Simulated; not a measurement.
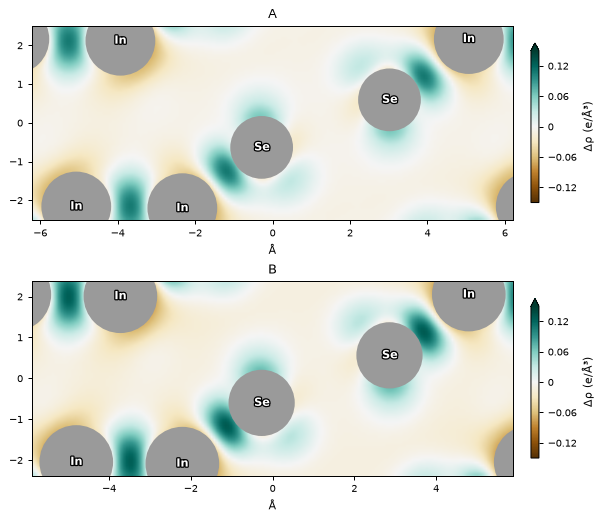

InSe: deformation density on the (010) plane of the conventional cell at two volumes, with the same fractional coordinates and one colour scale. Grey discs cover the cores.

Space group C2/m; not relaxed (largest force 0.8 eV/Å).

These are results of DFT PBE, scalar-relativistic, plane waves, PAW, not measurements.

> Which panel is the larger cell, by how much, and what changes?

A is the larger cell: B has 85 % of the volume of A.
- From A to B, In–Se goes from 2.58 to 2.44 Å, and Δρ at its midpoint from +0.09 to +0.1 e/Å³.
- The pressure is 3 GPa in A and 18 GPa in B.
- Bader charges stay at In +0.77 and Se −0.77 e.
- The rearranged charge is 0.21 e an atom in A and 0.21 e in B.
- The scaled cell isn't relaxed: forces reach 2.1 eV/Å.

Run times: 32 s (base cell) and 31 s (scaled cell), on 2 threads of Intel(R) Xeon(R) Platinum 8488C (Sapphire Rapids), with other jobs on the host.
